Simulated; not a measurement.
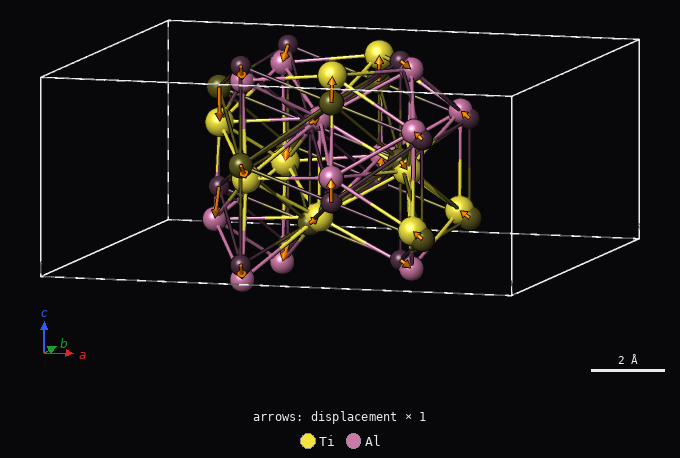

A relaxation of a wire of composition TiAl. The starting structure is drawn faded, the final one solid; orange arrows show the displacements, at their true length.

The picture is a ball-and-stick view of the cell of the calculation, with the vacuum cut short, seen slightly off an axis.

Case: wire along [1 1 1], 18 atoms a period.

Computed with an electronic-structure code, DFT PBE, scalar-relativistic, plane waves, PAW.

The input:
```yaml
crystal:
  lattice:
    - [15.5, 0.0, 0.0]
    - [0.0, 13.8, 0.0]
    - [0.0, 0.0, 5.5188398667]
  atoms:
    - { symbol: Ti, position: [0.4580386119, 0.5, 0.1666666667] }
    - { symbol: Ti, position: [0.3741158357, 0.3367350043, 0.5] }
    - { symbol: Ti, position: [0.3741158357, 0.6632649957, 0.5] }
    - { symbol: Ti, position: [0.2901930595, 0.5, 0.8333333333] }
    - { symbol: Ti, position: [0.7098069405, 0.3367350043, 0.1666666667] }
    - { symbol: Ti, position: [0.7098069405, 0.6632649957, 0.1666666667] }
    - { symbol: Ti, position: [0.6258841643, 0.5, 0.5] }
    - { symbol: Ti, position: [0.5419613881, 0.3367350043, 0.8333333333] }
    - { symbol: Ti, position: [0.5419613881, 0.6632649957, 0.8333333333] }
    - { symbol: Al, position: [0.3741158357, 0.3367350043, 0.0] }
    - { symbol: Al, position: [0.3741158357, 0.6632649957, 0.0] }
    - { symbol: Al, position: [0.2901930595, 0.5, 0.3333333333] }
    - { symbol: Al, position: [0.6258841643, 0.5, 0.0] }
    - { symbol: Al, position: [0.5419613881, 0.3367350043, 0.3333333333] }
    - { symbol: Al, position: [0.5419613881, 0.6632649957, 0.3333333333] }
    - { symbol: Al, position: [0.4580386119, 0.5, 0.6666666667] }
    - { symbol: Al, position: [0.7098069405, 0.3367350043, 0.6666666667] }
    - { symbol: Al, position: [0.7098069405, 0.6632649957, 0.6666666667] }
basis:
  ecutwfc: 420
kpoints:
  mp_grid: { grid: [1, 1, 10] }
hamiltonian:
  xc: pbe
scf:
  occupations: { method: gaussian, width: 0.05 }
output:
  forces: true
  stress: true
  eigenvalues: true
  populations: true
  write_density: true
  write_potential: true
  elf: true
  volumetric_format: npy
relax:
  adjacent_minimum: "off"
  f_tol: 0.02
  max_steps: 45
  cell: { fix: [a, b, alpha, beta, gamma], stress_tol: 0.03 }
```

Command:
```bash
dft run input.yaml --threads 4 --pin off --max-ram 11264MiB --backend cpu --events-out ev --progress --plain --runs-dir out
```

Q: What happened in the run?

A: After 11 accepted moves (12 points after the start) the energy has fallen by 2.855 eV per cell of the calculation. Largest force component: 1.3 eV/Å at the start, 0.015 eV/Å at the end. At 1 point the geometry stayed and the basis and grid were re-selected for the new cell (energy shift of less than 0.05 meV per cell of the calculation at most each time). The atom that moves furthest relative to the centre of the atoms is Ti4 (0.98 Å). By element the largest moves are Ti 0.98 Å, Al 0.92 Å. The cell doesn't change. Some distances before and after: Ti1–Ti4 3.186 → 4.131 Å, Ti2–Ti8 3.186 → 3.985 Å, Ti7–Ti8 3.186 → 3.919 Å, Ti2–Ti4 3.186 → 2.612 Å. Among the angles between lasting bonds that change: Ti2–Al14–Ti5 180.0° → 140.9°, Ti3–Al11–Ti9 109.5° → 82.1°, Ti1–Al12–Ti4 109.5° → 83.8°. Cost: 5.1 min on 4 threads of Arm Neoverse V2 (shared host), peak memory 2.4 GiB.

Limits of the set-up: the k-point mesh may be coarse for a cell with partly filled bands.
